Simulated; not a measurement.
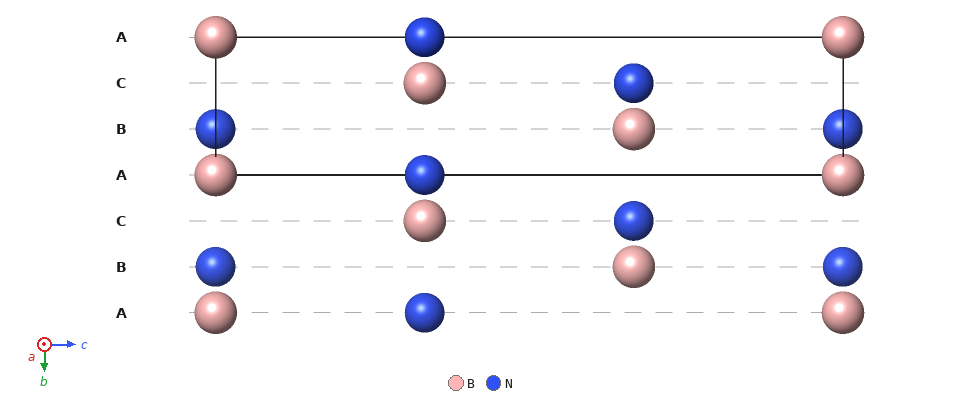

Projection along an edge of the hexagonal mesh, stacking direction c to the right. The dashed lines mark the three columns A (0, 0), B (1/3, 2/3) and C (2/3, 1/3). The sequence starts with the first layer at or above the cell's origin.

The compound is BN, taken as the end point of a relaxation with DFT PBE+D3(BJ), scalar-relativistic, plane waves, PAW.

Question: List the layers of one repeat.

Answer: B(A)+N(B) – N(A)+B(C) – B(B)+N(C) (three layers in 9.88 Å).

Question: How are the N layers alone stacked?

Answer: N layers alone: BAC, the cubic type.

Question: Which positions between or in the N layers do the other atoms fill?

Answer: B: three in-plane triangular sites, counted in one hexagonal cell. Three of the three gaps between N layers are empty.

Heights of the layers:

```
layer  atoms (column)  height (Å)  to next (Å)
    1       B(A)+N(B)        0.00         3.29
    2       N(A)+B(C)        3.29         3.29
    3       B(B)+N(C)        6.58         3.30
```

Run time: the PBE+D3(BJ) cell relaxation behind this (8 atoms in its input) needed 7.4 s of wall time on one thread of Intel Xeon 6975P-C (Granite Rapids), with a peak memory of 0.38 GiB. The host was shared, and the program was a development build.
